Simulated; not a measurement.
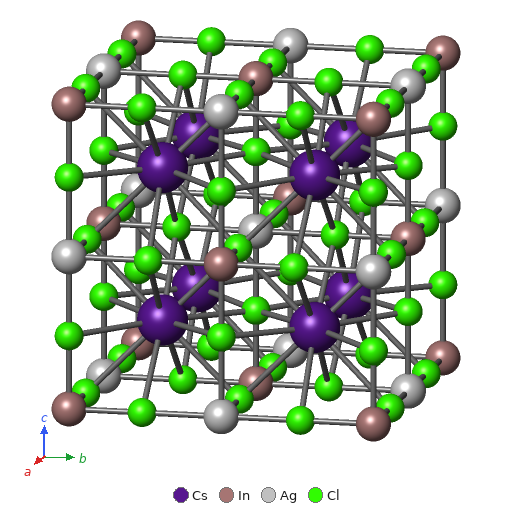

System: Cs₂InAgCl₆, space group Fm-3m (No. 225). The picture shows the conventional cell.

Structure:
```
Cs In Ag Cl
1.0
     0.00000    5.23450    5.23450
     5.23450    0.00000    5.23450
     5.23450    5.23450    0.00000
Cs In Ag Cl
2 1 1 6
Direct
  0.25000 0.25000 0.25000
  0.75000 0.75000 0.75000
  0.00000 0.00000 0.00000
  0.50000 0.50000 0.50000
  0.76021 0.23979 0.23979
  0.23979 0.76021 0.23979
  0.23979 0.76021 0.76021
  0.76021 0.23979 0.76021
  0.23979 0.23979 0.76021
  0.76021 0.76021 0.23979
```

Computed with an electronic-structure code: volume and cell lengths of one structure relaxed by several density functionals; plane waves with PAW datasets, Γ-centred k mesh. All runs: no spin polarisation.

```csv
setting,value
occupations,Gaussian
smearing width,0.02 eV
```

The space group named is that of the starting cell.

Describe the result: the volume by functional. The cases: PBE; PBE+D3(BJ); LDA.

LDA gives 26.47 Å³/atom, PBE+D3(BJ) 29.03 Å³/atom and PBE 30.31 Å³/atom. The gap on the k mesh, in eV, is 1.031 for PBE, 0.963 for PBE+D3(BJ) and 0.596 for LDA.

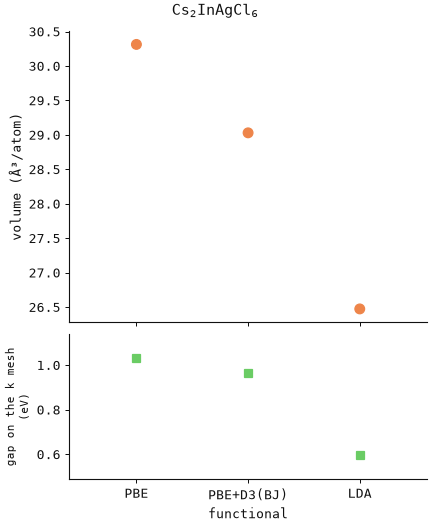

Caveats: a crossing between the sampled k points may be missed.

Wall times with 10 atoms in the input, where recorded: PBE cell relaxation, 58 s; LDA cell relaxation, 62 s; PBE+D3(BJ) cell relaxation, 65 s. They ran on 2 threads of Arm Neoverse V1. Launch command: `dft run input.yaml --threads 2 --pin off --max-ram 5120MiB --backend cpu --events-out ev --progress --plain --runs-dir out`. This isn't a like-for-like benchmark. The hosts were shared, and the program was a development build.
